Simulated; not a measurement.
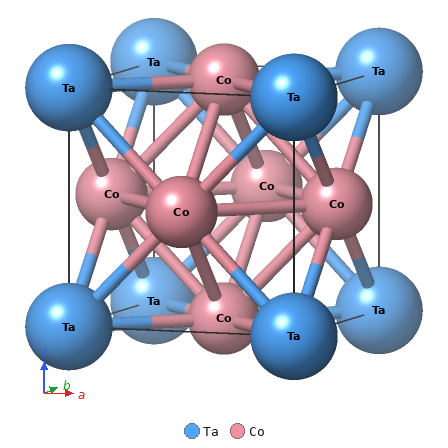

System: TaCo₃, space group Pm-3m (No. 221). The picture shows the cell.

Input of the run:
```
crystal:
  lattice:
    - [3.6393942584, 0.0, 0.0]
    - [0.0, 3.6393942584, 0.0]
    - [0.0, 0.0, 3.6393942584]
  atoms:
    - { symbol: Ta, position: [0.0, 0.0, 0.0] }
    - { symbol: Co, position: [0.0, 0.5, 0.5] }
    - { symbol: Co, position: [0.5, 0.0, 0.5] }
    - { symbol: Co, position: [0.5, 0.5, 0.0] }
basis:
  ecutwfc: 420
kpoints:
  mp_grid: { grid: [12, 12, 12] }
hamiltonian:
  xc: pbe
scf:
  occupations: { method: fermi_dirac, width: 0.15 }
output:
  eigenvalues: true
phonons:
  method: dfpt
  eigenvectors: true
  qmesh: [2, 2, 2]
  temperatures: { t_max: 1000, t_step: 100 }
  qpath:
    path:
      - [[0.0, 0.0, 0.0], [0.0, 0.5, 0.0], [0.5, 0.5, 0.0], [0.0, 0.0, 0.0], [0.5, 0.5, 0.5], [0.0, 0.5, 0.0]]
      - [[0.5, 0.5, 0.5], [0.5, 0.5, 0.0]]
    npoints: 8
```

Command:
```bash
dft run input.yaml --threads 1 --pin off --max-ram 2560MiB --backend cpu --events-out ev --progress --plain --runs-dir out
```

How it was computed, with an electronic-structure code: harmonic phonon frequencies at the irreducible points of a q mesh with atoms at rest in the given cell, q in fractions of the reciprocal cell vectors, no long-range term at q = 0, imaginary frequencies are negative, the first points where there are many; plane waves with PAW datasets. Level: PBE, no spin polarisation.

- wave cutoff: 420 eV
- k mesh: 12×12×12
- occupations: Fermi–Dirac
- smearing width: 0.15 eV
- pressure: 0 GPa
- phonon method: linear response
- q mesh: 2×2×2

Describe the result: the phonon frequencies at several wave vectors (in fractions of the reciprocal vectors of the given cell).

No frequency is imaginary, so the structure is stable to these displacements at the wave vectors computed. The highest mode among the wave vectors computed lies at 271.8 cm⁻¹, at (−0.5 −0.5 −0.5).

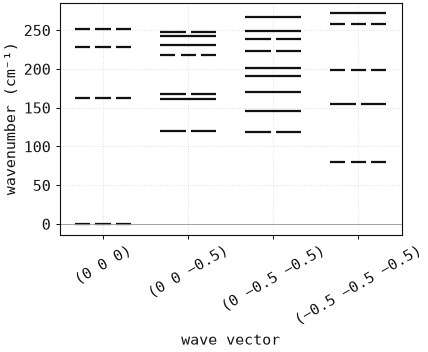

Imaginary frequencies are drawn as negative.

Caveats: a known weakness of the program can leave such a cell on a higher state; levels loosely converged; metal sensitive to the k mesh; no spin polarisation, a magnetic state may lie lower.

Timing: the PBE phonon run behind this needed 29 min (wall time) on one thread of Arm Neoverse V2, with a peak memory of 1.7 GiB. The host was shared, so the time is rough. The program was a development build.
